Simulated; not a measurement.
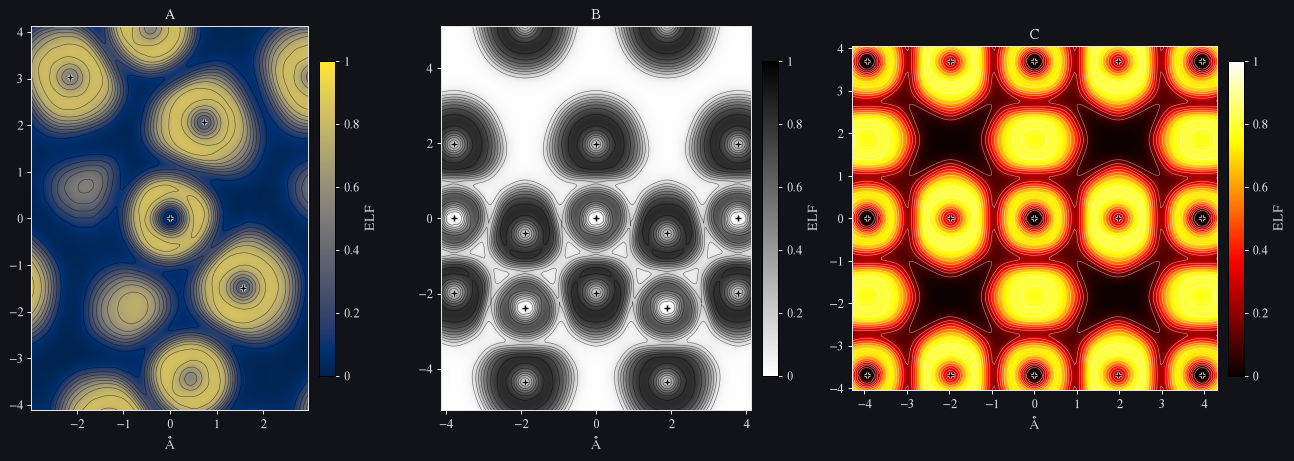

The ELF of 3 systems, each on a plane through atoms (crosses mark nuclei in the plane).

Method: DFT, PBE, plane-wave PAW, default files, scalar-relativistic.

System 1: ZrO$_{2}$, the (011̄) plane of the conventional cell. Space group P2₁/c; computed pressure about −6 GPa in this cell.

```
Zr O
1.0
     5.24289    0.00000    0.00000
     0.00000    5.31085    0.00000
    -0.86305    0.00000    5.34480
Zr O
4 8
Direct
  0.27421 0.04532 0.21119
  0.72579 0.54532 0.28881
  0.72579 0.95468 0.78881
  0.27421 0.45468 0.71119
  0.06372 0.32396 0.35365
  0.93628 0.82396 0.14635
  0.93628 0.67604 0.64635
  0.06372 0.17604 0.85365
  0.45514 0.75728 0.47079
  0.54486 0.25728 0.02921
  0.54486 0.24272 0.52921
  0.45514 0.74272 0.97079
```

System 2: TiO$_{2}$, the (010) plane of the conventional cell. Space group I4₁/amd; computed pressure about 5 GPa in this cell; computed without spin polarisation.

```yaml
crystal:
  lattice:
    - [3.78420, 0.00000, 0.00000]
    - [0.00000, 3.78420, 0.00000]
    - [0.00000, 0.00000, 9.51460]
  atoms:
    - { symbol: Ti, position: [0.00000, 0.00000, 0.00000] }
    - { symbol: Ti, position: [0.50000, 0.50000, 0.50000] }
    - { symbol: Ti, position: [0.00000, 0.50000, 0.25000] }
    - { symbol: Ti, position: [0.50000, 0.00000, 0.75000] }
    - { symbol: O, position: [0.00000, 0.00000, 0.20879] }
    - { symbol: O, position: [0.50000, 0.50000, 0.70879] }
    - { symbol: O, position: [0.00000, 0.50000, 0.45879] }
    - { symbol: O, position: [0.50000, 0.00000, 0.95879] }
    - { symbol: O, position: [0.00000, 0.50000, 0.04121] }
    - { symbol: O, position: [0.50000, 0.00000, 0.54121] }
    - { symbol: O, position: [0.00000, 0.00000, 0.79121] }
    - { symbol: O, position: [0.50000, 0.50000, 0.29121] }
```

System 3: WO$_{3}$, the (11̄0) plane of the conventional cell. Space group P6/mmm; computed pressure about −4 GPa in this cell.

```
W O
1.0
     7.39404    0.00000    0.00000
    -3.69702    6.40342    0.00000
     0.00000    0.00000    3.95031
W O
3 9
Cartesian
  3.6970 0.0000 0.0000
  1.8485 3.2017 0.0000
  -1.8485 3.2017 0.0000
  3.6970 0.0000 1.9752
  1.8485 3.2017 1.9752
  -1.8485 3.2017 1.9752
  0.0000 2.7383 0.0000
  5.0227 1.3691 0.0000
  1.3256 5.0343 0.0000
  3.6971 3.6651 0.0000
  -1.3256 5.0343 0.0000
  2.3715 1.3691 0.0000
```

### Match each panel to its system.

Panel A is system 1, ZrO$_{2}$: the plane holds Zr and O. Zr–O (2.17 Å): the ELF peaks at about 0.85 in the valence shell of O, 0.6 Å from its nucleus, and drops to about 0.20 between the two atoms: no shared electron pair shows on this line. Panel B is system 2, TiO$_{2}$: the plane holds Ti and O. Ti–O (1.93 Å): the ELF peaks at about 0.80 in the valence shell of O, 0.6 Å from its nucleus, and is about 0.20 at the midpoint: no shared electron pair shows on this line. Panel C is system 3, WO$_{3}$: the plane holds W and O. W–O (1.98 Å): the ELF peaks at about 0.80 in the valence shell of O, 0.6 Å from its nucleus, and drops to about 0.20 between the two atoms.

Time and hardware: 3 timed runs behind this (inputs of 6 to 12 atoms) needed 11 to 52 s of wall time each, on 1 to 4 threads of Arm Neoverse V1 or Arm Neoverse V2. Launch command of the longest: `dft run input.yaml --threads 4 --pin off --max-ram 8192MiB --backend cpu --events-out ev --progress --plain --runs-dir out`. The hosts were shared with other jobs. The program was a development build.
